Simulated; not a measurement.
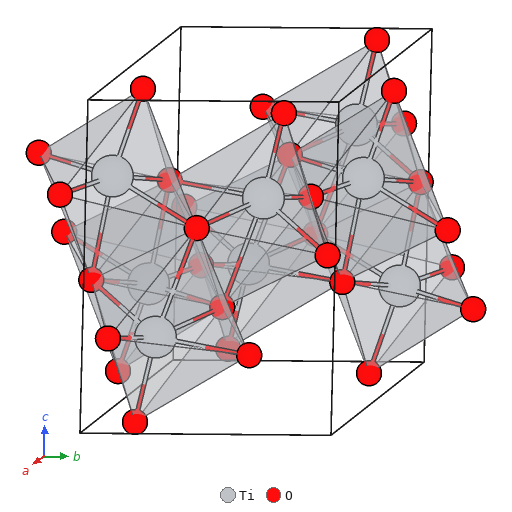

System: TiO₂, space group I4/m (No. 87). The picture shows the cell.

Structure:
```
CELL_PARAMETERS angstrom
-4.34890 4.34890 1.88088
4.34890 -4.34890 1.88088
4.34890 4.34890 -1.88088
ATOMIC_POSITIONS crystal
Ti 0.29114 0.00130 0.29244
Ti 0.00130 0.70886 0.71016
Ti 0.99870 0.29114 0.28984
Ti 0.70886 0.99870 0.70756
O 0.49948 0.15119 0.65067
O 0.16053 0.84021 0.00074
O 0.15119 0.50052 0.65171
O 0.15979 0.16053 0.32033
O 0.84021 0.83947 0.67967
O 0.84881 0.49948 0.34829
O 0.83947 0.15979 0.99926
O 0.50052 0.84881 0.34933
```

Calculation: energy, stress and cell of a relaxed crystal along a series of strains, atoms and what the cell freedom names relaxed within the symmetry; stress is positive in compression; plane waves with PAW datasets, Γ-centred k mesh; energies extrapolated to zero smearing. Level: r2SCAN, no spin polarisation.

- wave cutoff: 500 eV
- k mesh: 8×8×8
- occupations: Gaussian
- smearing width: 0.02 eV
- strain kind: isotropic
- cell freedom: cell held, all vectors scaled

Describe the result: the energy change, stress zz and band gap against strain. The strain takes the values −4, −2, 0, 2, 4 %.

The energy rises on both sides of the starting structure, which is therefore the lowest of these points. The energy change is 118 meV/atom at strain −4 % and 89 meV/atom at 4 %; the lowest computed point is at strain 0 % (0 meV/atom), and no other minimum shows among the points. The stress zz falls from 30.92 GPa at strain −4 % to −20.10 GPa at 4 %, and changes sign near 0 %. The band gap stays open and runs from 2.977 eV at strain −4 % to 2.563 eV at 4 %, with its least value, 2.089 eV, at 0 %.

```csv
strain (%),energy change (meV/atom),stress zz (GPa),band gap (eV)
-4,118,30.92,2.977
-2,29,15.39,2.207
0,0,0.03,2.089
2,24,-11.96,2.302
4,89,-20.10,2.563
```

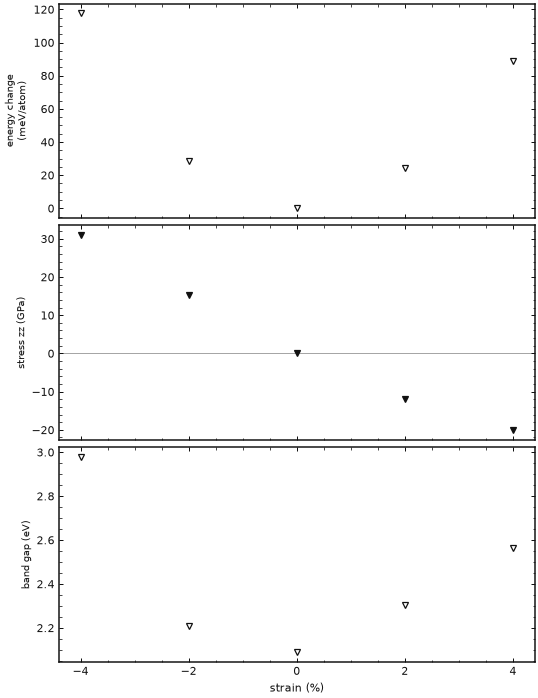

Wall times with 12 atoms in the input: r2SCAN single point, 28 s; r2SCAN relaxation (4 runs), 2.3 to 6 min each. They ran on 2 threads of Intel Xeon 6975P-C (Granite Rapids). Launch command: `dft run input.yaml --threads 2 --pin off --max-ram 5120MiB --backend cpu --events-out ev --progress --plain --runs-dir out`. Each time covers all that its run computed. The hosts were shared, and the program was a development build.
